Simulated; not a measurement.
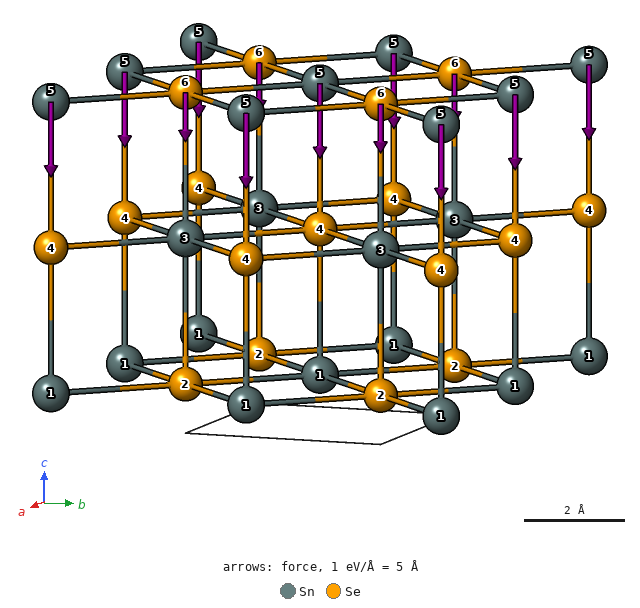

Starting geometry of a slab of composition SnSe (cut from the Fm-3m phase) with the computed forces as purple arrows. The picture is a ball-and-stick view of the cell of the calculation, outlined in the plane, without the vacuum, seen slightly off an axis.

Case: clean slab, lower half held. The slab is the (1 0 0) face of SnSe. 2 atoms are held fixed.

The calculation used DFT PBEsol, scalar-relativistic, plane waves, PAW.

Input
```yaml
crystal:
  lattice:
    - [4.2041099665, 0.0, 0.0]
    - [0.0, 4.2041099665, 0.0]
    - [0.0, 0.0, 22.9455093324]
  atoms:
    - { symbol: Sn, position: [0.5, 0.5, 0.3704428556] }
    - { symbol: Se, position: [0.0, 0.0, 0.3704428556] }
    - { symbol: Sn, position: [0.0, 0.0, 0.5] }
    - { symbol: Se, position: [0.5, 0.5, 0.5] }
    - { symbol: Sn, position: [0.5, 0.5, 0.6295571444] }
    - { symbol: Se, position: [0.0, 0.0, 0.6295571444] }
basis:
  ecutwfc: 420
kpoints:
  mp_grid: { grid: [6, 6, 1] }
hamiltonian:
  xc: pbesol
scf:
  occupations: { method: gaussian, width: 0.05 }
output:
  forces: true
  eigenvalues: true
  write_density: true
  write_potential: true
  elf: true
  volumetric_format: npy
relax:
  adjacent_minimum: "off"
  f_tol: 0.03
  max_steps: 70
  constraints: [{ sites: [0, 1] }]
efield:
  axis: 3
  dipole_correction: true
  ramp_width: 0.04
```

Run as
```bash
dft run input.yaml --threads 2 --pin off --max-ram 5120MiB --backend cpu --events-out ev --progress --plain --runs-dir out
```

Is this structure relaxed? If not, where do the atoms go?

Answer. It isn't relaxed: the largest force vector, on Sn5, is 0.31 eV/Å. The atoms end up moving mostly along the starting forces (cosine between the two patterns 0.91). The atom that moves furthest is Sn5 (0.22 Å along the normal (−c)). Largest moves by element: Sn 0.22 Å, Se 0.17 Å. The lattice vectors keep their values. Among the contacts that change: Se4–Sn5 2.973 → 2.852 Å, Sn1–Se4 2.973 → 2.877 Å, Se2–Sn3 2.973 → 2.892 Å. Over 2 geometry steps the energy falls by 54.8 meV per cell of the calculation. The largest force component goes from 0.31 to 0.02 eV/Å. The run took 19 s on 2 threads of Intel(R) Xeon(R) 6975P-C (Granite Rapids), on a shared host, peak memory 0.76 GiB.
